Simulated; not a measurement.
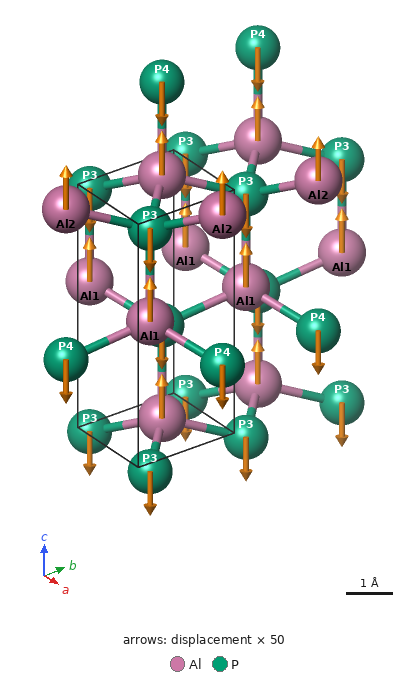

This is a relaxation of solid AlP (a generated structure, set up in P6_3mc) (coarse preliminary run). The starting structure is drawn; orange arrows show the displacements (the part carried along by the change of the cell is left out), 50 times their true length.

A ball-and-stick model of the cell of the calculation, repeated 1 × 2 × 1 with one cell outlined, seen slightly off an axis.

Case: N → P on all its sites, cell and atoms relaxed.

All numbers below come from an electronic-structure code, DFT PBE, scalar-relativistic, plane waves, PAW.

Input file:
```yaml
crystal:
  lattice:
    - [3.4974925597, 0.0, 0.0]
    - [-1.7487462798, 3.0289174062, 0.0]
    - [0.0, 0.0, 5.6068372541]
  atoms:
    - { symbol: Al, position: [0.6666666667, 0.3333333333, 0.4992342259] }
    - { symbol: Al, position: [0.3333333333, 0.6666666667, 0.9992342259] }
    - { symbol: P, position: [0.6666666667, 0.3333333333, 0.8807657741] }
    - { symbol: P, position: [0.3333333333, 0.6666666667, 0.3807657741] }
basis:
  ecutwfc: 420
kpoints:
  mp_grid: { grid: [6, 6, 4] }
hamiltonian:
  xc: pbe
scf:
  occupations: { method: gaussian, width: 0.1 }
output:
  forces: true
  stress: true
  eigenvalues: true
relax:
  adjacent_minimum: "off"
  f_tol: 0.05
  max_steps: 60
  cell: { stress_tol: 0.5 }
```

Run as
```bash
dft run input.yaml --threads 1 --pin off --max-ram 2560MiB --backend cpu --events-out ev --progress --plain --runs-dir out
```

What did the optimiser do to the structure, and how much energy did it gain?

The energy falls by 797 meV per atom in 5 accepted moves (7 points after the start). The largest force component goes from 0.078 to 0.0033 eV/Å. Pressure: 55.83 GPa at the start and 0.02 GPa at the end. At 2 points the geometry stayed and the basis and grid were re-selected for the new cell (energy shift of 11.0 meV per atom at most each time). The largest moves relative to the cell, 0.020 Å, are those of Al1, Al2, P3 and P4. Al1 goes along +c. By element the largest moves are Al 0.020 Å, P 0.020 Å. The drawn cell changes as follows: a = b 3.497 → 3.889 Å (+11.2 %), c 5.607 → 6.378 Å (+13.8 %); the volume changes by +40.6 %. Near-neighbour distances that change, for instance: Al1–P4 2.126 → 2.382 Å, Al1–P3 2.139 → 2.392 Å. The space group stays P6_3mc (No. 186).

Run time: the PBE cell relaxation behind this (4 atoms in its input) took 20 s (wall time) on one thread of Arm Neoverse V1, with a peak memory of 0.34 GiB. The host was shared with other jobs. The program was a development build.
